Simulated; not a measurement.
## Electronic structure of AlN in real space

Input file:

```
crystal:
  lattice:
    - [3.1136926474, 0.0, 0.0]
    - [-1.5568463237, 2.6965369322, 0.0]
    - [0.0, 0.0, 4.9834165452]
  atoms:
    - { symbol: Al, position: [0.3333333333, 0.6666666667, 0.0015080759] }
    - { symbol: Al, position: [0.6666666667, 0.3333333333, 0.5015080759] }
    - { symbol: "N", position: [0.3333333333, 0.6666666667, 0.3834919241] }
    - { symbol: "N", position: [0.6666666667, 0.3333333333, 0.8834919241] }
basis:
  ecutwfc: 420
kpoints:
  mp_grid: { grid: [12, 12, 6] }
  band_path: { path: [VBM, CBM], npoints: 2 }
hamiltonian:
  xc: pbesol
scf:
  occupations: { method: gaussian, width: 0.02 }
output:
  forces: true
  stress: true
  eigenvalues: true
  write_density: true
  write_potential: true
  elf: true
  volumetric_format: npy
```

Run with:

```sh
dft run input.yaml --threads 2 --pin off --max-ram 5120MiB --backend cpu --events-out ev --progress --plain --runs-dir out
```

Below, planes, directions and counts refer to the conventional cell (a = 3.11 Å, b = 3.11 Å, c = 4.98 Å, α = 90.00°, β = 90.00°, γ = 120.00°).

Space group P6₃mc.

Method: DFT PBEsol, scalar-relativistic, plane waves, PAW.

In a PAW calculation such maps are meaningful between the atoms, not at the nuclei.

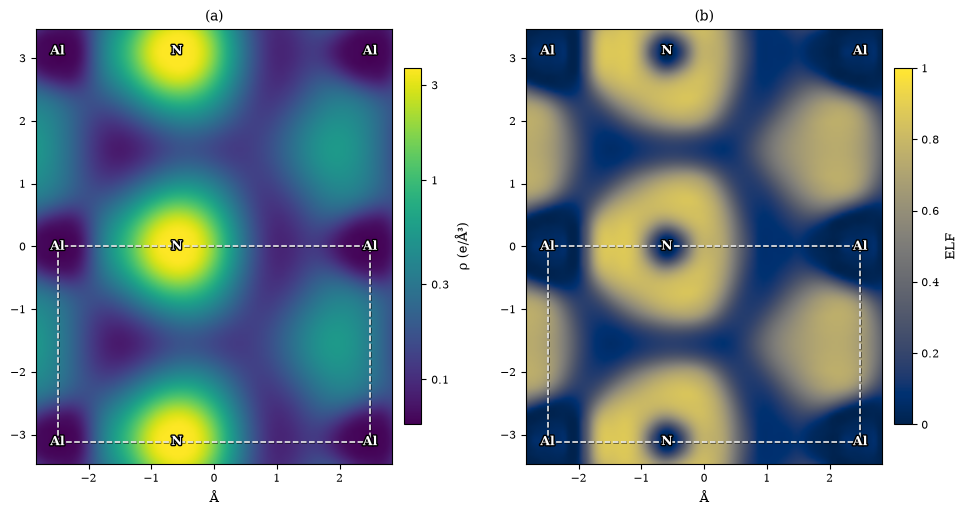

Figure 1. (a) valence electron density; (b) electron localisation function on the (11̄0) plane of the conventional cell.

Interpret the plot.

The section cuts through Al and N sites. Atoms just off the plane (Al, 0.9 Å away and N, 0.9 Å away) can leave unmarked features too. Al–N (1.90 Å): the density is about 0.67 e/Å³ at the midpoint; the ELF peaks at about 0.90 in the valence shell of N, 0.7 Å from its nucleus, and is about 0.85 at the midpoint. Between the atoms the lowest density in this plane is 0.08 e/Å³.

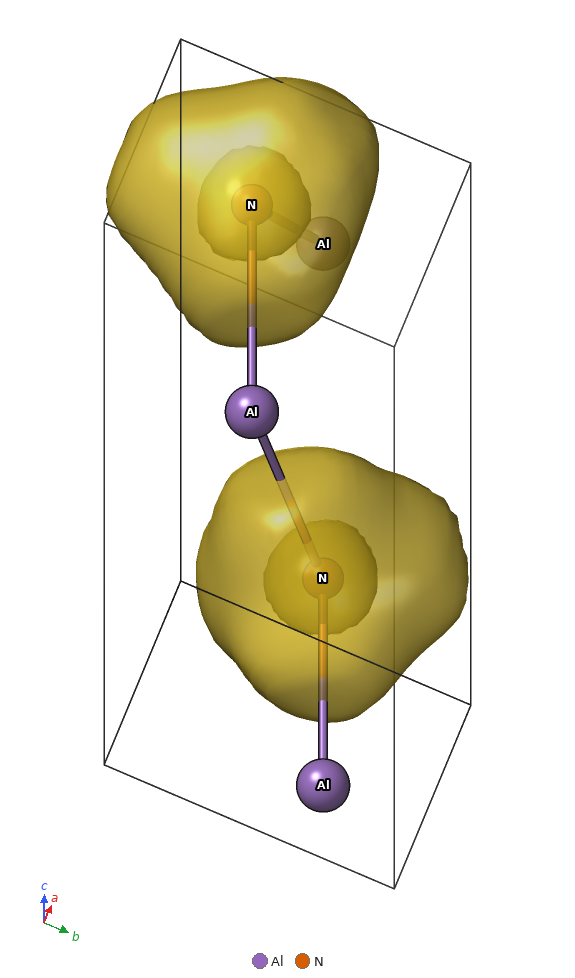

Figure 2. Isosurface of the electron localisation function at 0.7 (yellow), seen at an oblique angle. Only the valence region is drawn (cores and ρ < 0.01 e/Å³ removed). Sticks mark near contacts.

Where are the electrons localised?

The ELF exceeds this value in two regions on N in which the atom's valence shell and bonds are merged, counted in one cell of 4 atoms. Regions shared between cells count once. Profiles from the grid: Al–N (1.89 Å): the ELF peaks at about 0.90 in the valence shell of N, 0.8 Å from its nucleus, and is about 0.85 at the midpoint.

Does the calculation make it a metal, or give it a gap?

It is gapped, with a Kohn–Sham gap of 4.1 eV at the computed k-points (the band edges may lie off the mesh, which would make the gap smaller).
